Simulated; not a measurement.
# Single-point calculation of Rh (part 1 of 2)

System: Rh (slab, 16 atoms in the cell).
Method: DFT PBE+D3(BJ), scalar-relativistic, plane waves, PAW, no spin polarisation.

The structure derives from an entry of the Crystallography Open Database. It belongs to a series of runs on one base structure; here: the slab at its places in the relaxed adsorbed structure. Figures and captions count atoms from 1; the log counts them from 0 in places.

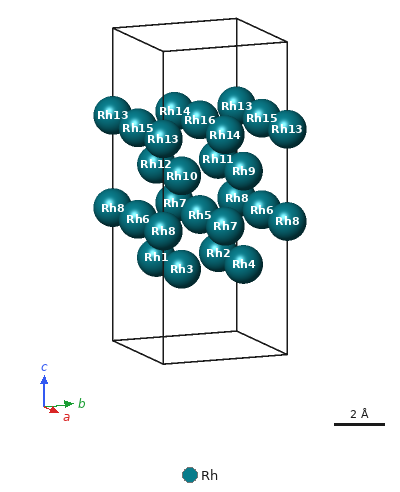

Fig. 1: The input geometry (spheres-only view of the cell of the calculation, with the vacuum cut short, seen slightly off an axis; atoms are numbered from 1 in the order of the input). An atom can appear more than once, as a periodic image.

**Summary**

| quantity | value |
| --- | --- |
| outcome | converged |
| electrons treated | 272 |
| free energy | −102444.6646 eV |
| work function, top face | 5.11 eV |
| work function, bottom face | 5.12 eV |
| Fermi energy | 3.162 eV |
| gap on the k-point mesh | none (metallic) |
| work function (upper face) | 5.11 eV |
| largest force (length of the vector) | 0.637 eV/Å |
| hardware | 4 threads of AMD EPYC (Zen 5), 32 GiB of memory available, shared host |
| wall time | 8.6 s (CPU time 33 s) |
| peak memory | 2.5 GiB |

**Input file**
```yaml
crystal:
  lattice:
    - [5.3647950069, 0.0, 0.0]
    - [0.0, 5.3647950069, 0.0]
    - [0.0, 0.0, 25.4282243936]
  atoms:
    - { symbol: Rh, position: [0.25, 0.25, 0.3146110352] }
    - { symbol: Rh, position: [0.25, 0.75, 0.3146110352] }
    - { symbol: Rh, position: [0.75, 0.25, 0.3146110352] }
    - { symbol: Rh, position: [0.75, 0.75, 0.3146110352] }
    - { symbol: Rh, position: [0.5, 0.5, 0.3892030097] }
    - { symbol: Rh, position: [0.5, 0.0, 0.3892030097] }
    - { symbol: Rh, position: [0.0, 0.5, 0.3892030097] }
    - { symbol: Rh, position: [0.0, 0.0, 0.3892030097] }
    - { symbol: Rh, position: [0.7493606118, 0.7493575463, 0.464431247] }
    - { symbol: Rh, position: [0.7485500975, 0.2515074825, 0.4644471094] }
    - { symbol: Rh, position: [0.2514799467, 0.748562509, 0.4644418159] }
    - { symbol: Rh, position: [0.2505494504, 0.2505468751, 0.4641995351] }
    - { symbol: Rh, position: [0.0002063599, 0.0001501868, 0.5371820214] }
    - { symbol: Rh, position: [0.0002785525, 0.4996489194, 0.5360904649] }
    - { symbol: Rh, position: [0.4995821038, 0.0003112409, 0.5360869802] }
    - { symbol: Rh, position: [0.4997870957, 0.4997651122, 0.5411872764] }
basis:
  ecutwfc: 420
kpoints:
  mp_grid: { grid: [4, 4, 1] }
hamiltonian:
  xc: pbe
  dispersion: d3bj
scf:
  occupations: { method: gaussian, width: 0.1 }
output:
  forces: true
  eigenvalues: true
  write_density: true
  volumetric_format: npy
efield:
  axis: 3
  dipole_correction: true
  ramp_width: 0.04
```

Launched with:
```bash
dft run input.yaml --threads 4 --pin off --max-ram 10240MiB --backend cpu --events-out ev --progress --plain --runs-dir out
```

**What the program printed**
```
Engine: dft, x86_64-unknown-linux-gnu
Pseudopotentials: kind: paw
Pseudopotential: Rh, paw, valence charge 17, recommended cutoff 420 eV (normal), Rh.paw
Functional definition: PBE
  parameter kappa = 0.804
  parameter beta = 0.06672455060314922
  exchange = pbe_x(kappa = kappa, mu = beta*pi^2/3)
  correlation = pbe_c(beta = beta)
Crystal: 16 atoms, lattice volume = 731.850 Å³
Basis set: ecut = 420 eV, 14213 PW (Γ), exchange–correlation on 72×72×360 points (8 copies of the dense FFT grid, shifted against one another)
Bands: 164, of which v1, the nominal top of the filled ones, is band 136 counted from 1 (135 counted from 0)
Symmetry: 1 space group operations
Space group: P1 (ITA 1), of the structure as read, at distance tolerance 9.0e-5 Å
k-points: 10 of 16 (time reversal used)
Non-local potential: Rh, projectors of the file, l = 0: 3, l = 1: 2, l = 2: 2, l = 3: 1
PAW form: soft (Blöchl's): semilocal exchange-correlation on the pseudo side does not see the compensation charge
PAW one-centre angular grid: Rh, 590 points (default); XC on 64 Gauss nodes
Initial density: superposition of atomic densities (neutral atoms: chi_scale 0, normalization atom), corrected by the library's trained network
Initial wavefunctions: pseudopotential atomic-orbital guess
Functional: x = pbe(κ = 0.804, μ = 0.2195149727645171), c = pbe(β = 0.06672455060314922)
SCF iter   1: F=—  HF=-102444.721657 eV  |F-HF|=—  |Δ(HF+E_count)|=         —  Δρ=7.44e-3  dr2=1.20e0  ethr=1.77e-3  p=0.005 e·Å  D=1.28e-3 V/Å  ΔV_dip=-0.03 eV  dr2_dipole=1.75e-4  V_vac-E_F(+/−)=4.72/4.76 eV  ⟨swp⟩=7.2  Hψ=6512  notcnv=0  defer=34
efield: sawtooth ramp at fractional position 0.9079 (placed from the atoms, in the widest stretch of the axis that holds none; the zero of the levels goes with the place), width 0.0400; the density the first Hamiltonian is built on has a dipole p = 0.005 e·Å; the dipole correction subtracts the counter field D = 1.28e-3 V/Å, which shifts the + side's vacuum level by -0.03 eV against the − side's; the planar-averaged density in the ramp window peaks in size at 4.6e-6 e/Å³
preconditioner: auto → LDOS  [metal: Δε(μ)=0.053 eV  Ē_g=5.215 eV  σ=0.100 eV  W_gap=0.28  n_scr=138 (ndim 8)  ℏωp=16.5 eV  f_vac=0.637  D(μ)=25.06/eV (n_scr^D=176)  β→1.0]
SCF iter   2: F=—  HF=-102444.689180 eV  |F-HF|=—  |Δ(HF+E_count)|=   3.25e-2  Δρ=5.53e-3  dr2=2.08e-1  ethr=4.40e-4  p=0.002 e·Å  D=4.66e-4 V/Å  ΔV_dip=-0.01 eV  dr2_dipole=2.33e-3  V_vac-E_F(+/−)=5.09/5.10 eV  ⟨swp⟩=2.1  Hψ=2457  notcnv=0  defer=122
SCF iter   3: F=—  HF=-102444.670842 eV  |F-HF|=—  |Δ(HF+E_count)|=   1.83e-2  Δρ=1.96e-3  dr2=4.94e-2  ethr=7.64e-5  p=0.003 e·Å  D=7.35e-4 V/Å  ΔV_dip=-0.02 eV  dr2_dipole=2.13e-5  V_vac-E_F(+/−)=5.02/5.04 eV  ⟨swp⟩=2.2  Hψ=2376  notcnv=0  defer=122
SCF iter   4: F=—  HF=-102444.665492 eV  |F-HF|=—  |Δ(HF+E_count)|=   5.35e-3  Δρ=7.83e-4  dr2=3.57e-3  ethr=1.82e-5  p=0.002 e·Å  D=5.84e-4 V/Å  ΔV_dip=-0.01 eV  dr2_dipole=5.03e-7  V_vac-E_F(+/−)=5.07/5.08 eV  ⟨swp⟩=2.1  Hψ=2215  notcnv=0  defer=122
SCF iter   5: F=—  HF=-102444.665132 eV  |F-HF|=—  |Δ(HF+E_count)|=   3.60e-4  Δρ=1.53e-4  dr2=7.10e-4  ethr=1.31e-6  p=0.002 e·Å  D=5.47e-4 V/Å  ΔV_dip=-0.01 eV  dr2_dipole=3.27e-6  V_vac-E_F(+/−)=5.09/5.10 eV  ⟨swp⟩=2.1  Hψ=2293  notcnv=0  defer=122
SCF iter   6: F=—  HF=-102444.665256 eV  |F-HF|=—  |Δ(HF+E_count)|=   1.24e-4  Δρ=4.08e-5  dr2=3.87e-5  ethr=2.61e-7  p=0.002 e·Å  D=4.98e-4 V/Å  ΔV_dip=-0.01 eV  dr2_dipole=4.11e-7  V_vac-E_F(+/−)=5.10/5.11 eV  ⟨swp⟩=2.0  Hψ=1807  notcnv=0  defer=122
SCF iter   7: F=—  HF=-102444.664645 eV  |F-HF|=—  |Δ(HF+E_count)|=   6.11e-4  Δρ=2.15e-5  dr2=4.33e-6  ethr=1.42e-8  p=0.002 e·Å  D=4.82e-4 V/Å  ΔV_dip=-0.01 eV  dr2_dipole=5.76e-8  V_vac-E_F(+/−)=5.10/5.12 eV  ⟨swp⟩=2.2  Hψ=2600  notcnv=0  defer=106
SCF iter   8: F=—  HF=-102444.664648 eV  |F-HF|=—  |Δ(HF+E_count)|=   3.17e-6  Δρ=1.14e-5  dr2=7.69e-7  ethr=1.59e-9  p=0.002 e·Å  D=4.69e-4 V/Å  ΔV_dip=-0.01 eV  dr2_dipole=3.88e-9  V_vac-E_F(+/−)=5.11/5.12 eV  ⟨swp⟩=3.2  Hψ=3065  notcnv=0  defer=96
SCF iter   9: F=—  HF=-102444.664649 eV  |F-HF|=—  |Δ(HF+E_count)|=   4.41e-7  Δρ=4.31e-6  dr2=1.01e-7  ethr=2.83e-10  p=0.002 e·Å  D=4.69e-4 V/Å  ΔV_dip=-0.01 eV  dr2_dipole=1.17e-10  V_vac-E_F(+/−)=5.11/5.12 eV  ⟨swp⟩=2.1  Hψ=2282  notcnv=0  defer=96
SCF iter  10: F=-102444.664649 eV  HF=-102444.664649 eV  |F-HF|=9.17e-8  |Δ(HF+E_count)|=   2.74e-7  Δρ=1.09e-6  dr2=7.97e-9  ethr=3.68e-11  p=0.002 e·Å  D=4.69e-4 V/Å  ΔV_dip=-0.01 eV  dr2_dipole=1.70e-10  V_vac-E_F(+/−)=5.11/5.12 eV  ⟨swp⟩=16.8  Hψ=7848  notcnv=0
SCF 1 converged in 10 iterations: F = -102444.664649 eV  dr2 = 7.97e-9
  greatest PAW one-centre occupation: 1.000 electrons in one spin orbital (limit 2), on the Rh atom at site 11 (counted from 0), in its partial waves of l = 0
```

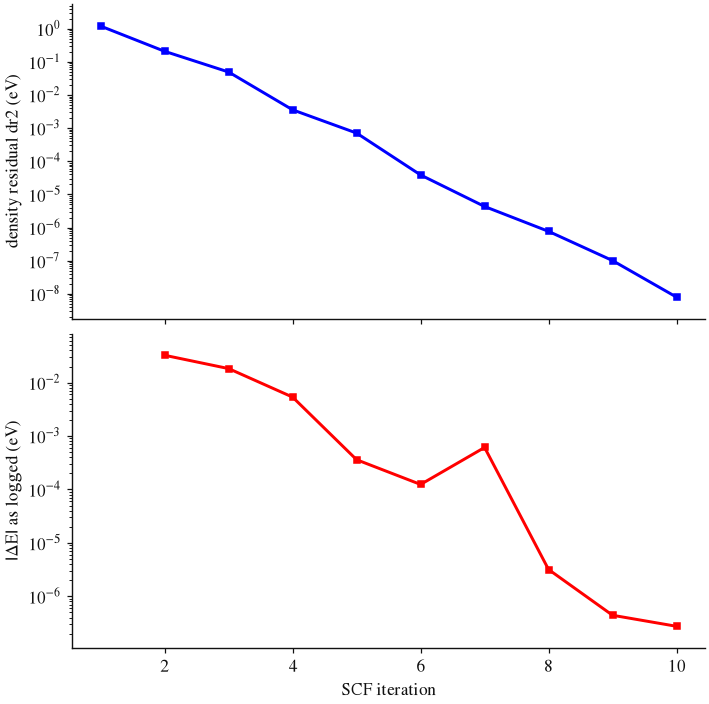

Fig. 2: Convergence of the self-consistent field: density residual dr2 and size of the energy change against the SCF iteration. The residual falls at every step.

```
SCF converged after 10 iterations
Free energy (F): -102444.664649 eV
Harris-Foulkes:  -102444.664649 eV  (|F-HF|=9.17e-8)
Internal energy: -102444.528981 eV  (E = F + TS)
E sigma→0 (E₀):  -102444.596815 eV
Entropy (-TS):   -0.135668 eV (-8.479 meV/atom)
Fermi energy:    3.162328 eV
Dipole field:    D = 0.000478 V/Å  (p = 0.001934 e·Å, saw-weighted, corrected)
Work function:   Φ+ = 5.1071 eV   Φ− = 5.1193 eV
Levels:          The Fermi level and band energies are counted from a zero that moves with the ramp; work functions are not
--- Per-component energies (eV) ---
  E_band       = -6503.734795
  E_kinetic    = 9160.312634
  E_local      = -519119.358643  (includes V_loc(G=0)·N_el)
  E_nonlocal   = 5690.765921
  E_hartree    = 253274.923089
  E_xc         = -3536.545264
  E_vxc        = -4437.724093  (∫ρ·V_xc dr)
  E_paw        = -57396.972128  (= ΣΔE_a)
  E_vpaw       = -4347.605263  (= ΣTr[D̂ρ^β])
  E_aug_tail   = 0.013611  (compensation charges beyond the density's cutoff)
  E_efield     = 0.000000  (sawtooth field / dipole correction)
  E_vefield    = 0.004769  (∫n·V_field dr)
  E_ewald      = 209489.615557
  E_disp       = -7.283759  (pairwise vdW)
  E_smearing   = -0.135668  (= −TS)
  E_closure    = -0.000000  (closes the sum)
  Σ components = -102444.664649   (vs F -102444.664649, Δ=0.00e0)
--- Forces (eV/Å), atoms counted from 1 ---
  atom   1  Rh    -0.00168431    -0.00177165     0.34100044
  atom   2  Rh    -0.00305444     0.00267393     0.34382752
  atom   3  Rh     0.00255247    -0.00294175     0.34376290
  atom   4  Rh     0.00216400     0.00208218     0.33848072
  atom   5  Rh     0.00555712     0.00571424    -0.35168654
  atom   6  Rh     0.00693956    -0.00648394    -0.38897014
  atom   7  Rh    -0.00671782     0.00655126    -0.38919041
  atom   8  Rh    -0.00725217    -0.00654048    -0.23080894
  atom   9  Rh    -0.01053226    -0.00916260     0.05755644
  atom  10  Rh     0.01413192    -0.02076018     0.03797122
  atom  11  Rh    -0.01890453     0.01291522     0.03822030
  atom  12  Rh     0.01324902     0.01452774     0.09200444
  atom  13  Rh    -0.01110933    -0.00751064    -0.04183467
  atom  14  Rh    -0.00809568     0.01131671     0.22298087
  atom  15  Rh     0.01484381    -0.01002071     0.22357173
  atom  16  Rh     0.00791333     0.00941123    -0.63690776
  max |Σ_I F_I| component: 2.19e-5 eV/Å
--- Band table (eV; the first three rows and the last of 10) ---
  k-point 0: bands = ["-75.7620", "-75.6989", "-75.6977", "-75.6782", "-75.6632", "-75.6597", "-75.6523", "-75.6189", "-75.0685", "-75.0542", "-75.0122", "-74.9957", "-74.9751", "-74.9750", "-74.9365", "-74.9148", "-43.9056", "-43.8976", "-43.8747", "-43.8743", "-43.8607", "-43.8598", "-43.8161", "-43.6582", "-43.6578", "-43.5714", "-43.5693", "-43.5528", "-43.5429", "-43.5427", "-43.5144", "-43.4916", "-43.4607", "-43.4605", "-43.3726", "-43.3697", "-43.3294", "-43.3292", "-43.3229", "-43.3227",
      "-43.1430", "-43.1430", "-43.1090", "-43.1089", "-43.1013", "-43.1011", "-43.0915", "-43.0915", "-42.8135", "-42.7990", "-42.7935", "-42.7932", "-42.7645", "-42.7508", "-42.7495", "-42.7495", "-42.7332", "-42.7319", "-42.7278", "-42.7278", "-42.7239", "-42.7234", "-42.7122", "-42.6955", "-4.1313", "-2.9055", "-2.7472", "-2.7024", "-2.5431", "-2.5266", "-2.5263", "-2.5199", "-2.4883", "-2.3288", "-2.3197", "-2.3194", "-1.8647", "-1.6583", "-1.5600", "-1.5157",
      "-1.2746", "-1.2363", "-1.2350", "-1.2168", "-0.8874", "-0.8871", "-0.5974", "-0.2070", "-0.2021", "-0.2013", "-0.1987", "-0.0560", "0.1567", "0.1571", "0.1823", "0.1858", "0.3401", "0.3440", "0.3449", "0.4037", "0.4714", "0.4722", "0.9268", "0.9688", "0.9808", "0.9829", "1.1383", "1.1389", "1.2920", "1.3942", "1.3965", "1.4279", "1.5251", "1.5993", "1.6001", "1.8942", "2.0891", "2.3655", "2.5756", "2.5940",
      "2.8451", "2.8474", "2.8546", "2.9031", "2.9167", "2.9170", "2.9194", "2.9303", "2.9566", "3.0242", "3.0242", "3.2045", "3.2047", "3.4389", "3.4515", "3.5965", "3.6166", "3.6168", "3.6229", "3.6403", "3.7988", "3.9221", "3.9224", "4.1048", "4.1224", "4.1490", "4.6525", "4.7117", "5.0495", "5.0904", "5.0919", "5.1177", "5.6828", "6.0756", "6.0789", "6.0790", "6.1189", "7.7713", "7.7718", "8.1810",
      "8.2485", "8.8660", "8.9523", "8.9810"]
```
